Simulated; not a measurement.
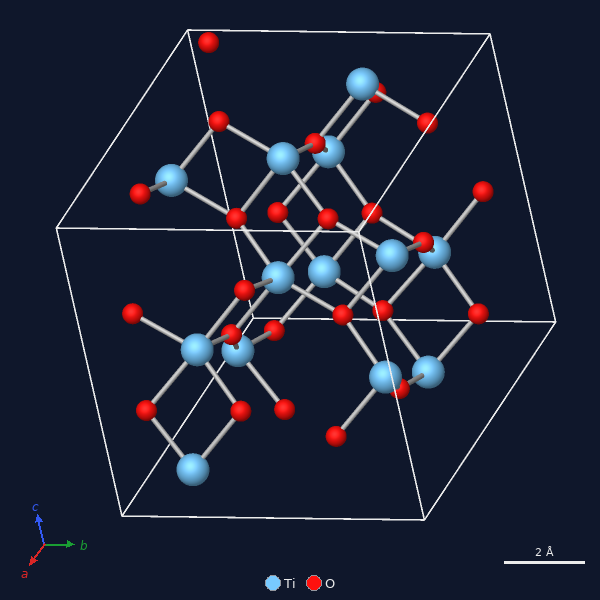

Structure drawing (ball-and-stick), viewed from a general direction. Atoms at the boundary of the supercell (the box) are drawn once for each face, edge or corner they touch. The host is TiO₂, in a cell of 30 sites, and the cell is neutral.

Q: Which defect is modelled here, and what are its neighbours?

A: An oxygen vacancy. Around the empty site lie three Ti and two O at about 2.1 to 2.3 Å.

Theory: DFT PBEsol, scalar-relativistic, plane waves, PAW. Numerical settings: plane-wave cutoff 420 eV, k-point mesh 2×2×2, Gaussian smearing of 0.02 eV, collinear spins.

Q: Is a magnetic moment found?

A: Yes, a net moment of 0.5 μB per cell in this solution, though bands are partly filled on the k-mesh, so it needn't be a moment of the defect.

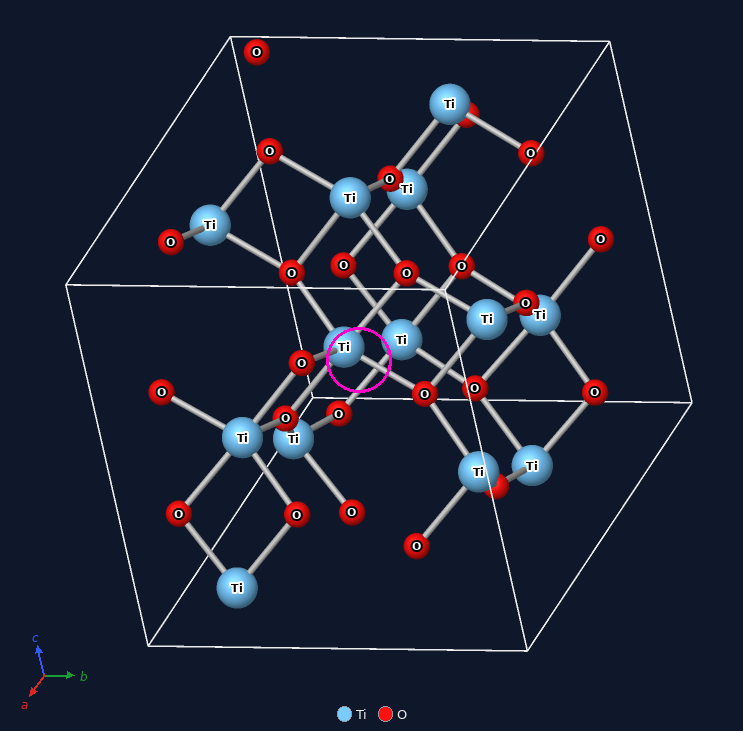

The same cell with a ring at the defect's site.

The atoms were relaxed in the host's cell with DFT PBEsol, scalar-relativistic, plane waves, PAW.

Run time: the PBEsol relaxation behind this (29 atoms in its input) took 1.8 min on 8 threads of Arm Neoverse V2, with a peak memory of 1.6 GiB. The machine was shared, so the time is rough. The program was a development build.
